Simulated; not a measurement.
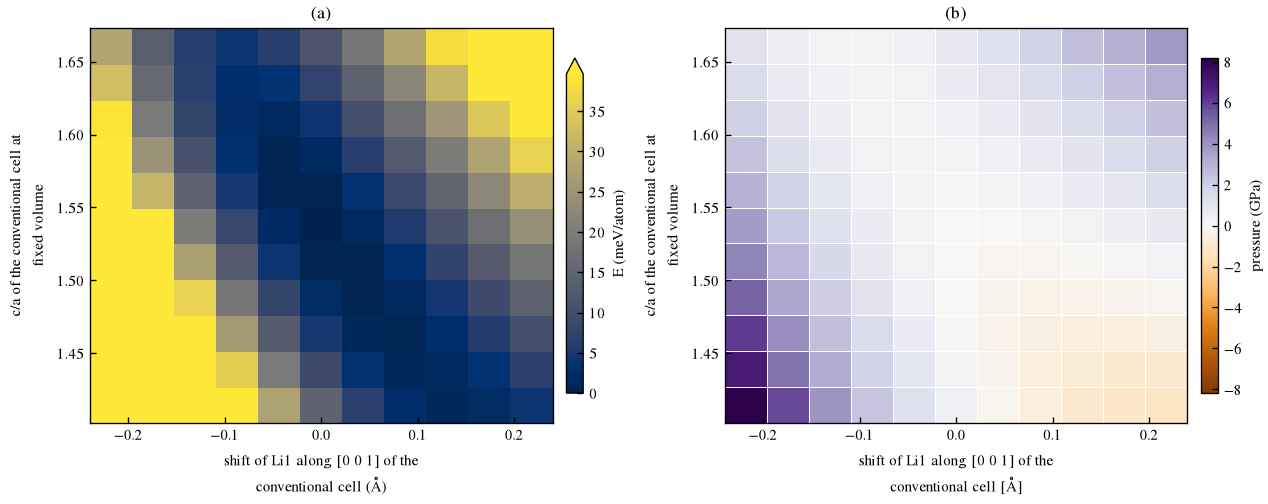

LiF (P6_3mc, No. 186; 4 atoms in the cell). 
- The energy is mapped over a free internal coordinate and the cell.
- Coordinates scanned: (1) shift of Li1 along [0 0 1] of the conventional cell, Cartesian (0 0 1), its symmetry partners moved as symmetry demands (measured in the relaxed cell); (2) c/a of the conventional cell at fixed volume.
- Nothing is relaxed (all other coordinates fixed).
- Grid: 11 × 11 points.
- Points are written as (first, second).
- Energies: meV/atom, counted from the lowest grid point.
- Theory: DFT LDA, scalar-relativistic, plane waves, PAW. Settings: cutoff 520 eV, k-mesh 9×9×6 in the order of the run's cell vectors, gaussian smearing 0.05 eV, no spin polarisation.

Panel (a) is the energy and panel (b) the computed pressure on the same grid.

In the figure: one coloured cell a grid point, one colour for all values above the top of the scale.

Question: How does the pressure vary over the map, and what is it at the lowest grid point?

Answer: It runs from −1.2 GPa at (0.218 Å, 1.415) to 8.2 GPa at (−0.218 Å, 1.415). At the lowest grid point, (0.000 Å, 1.538), it is 0.0 GPa.

Run time: the run behind this (4 atoms in its input) took 1.7 min of wall time on one thread of AMD EPYC 9R45 (Zen 5). The command was `dft run input.yaml --threads 1 --pin off --max-ram 2048MiB --backend cpu --events-out ev --progress --plain --runs-dir out`. The host was shared, and the program was a development build.
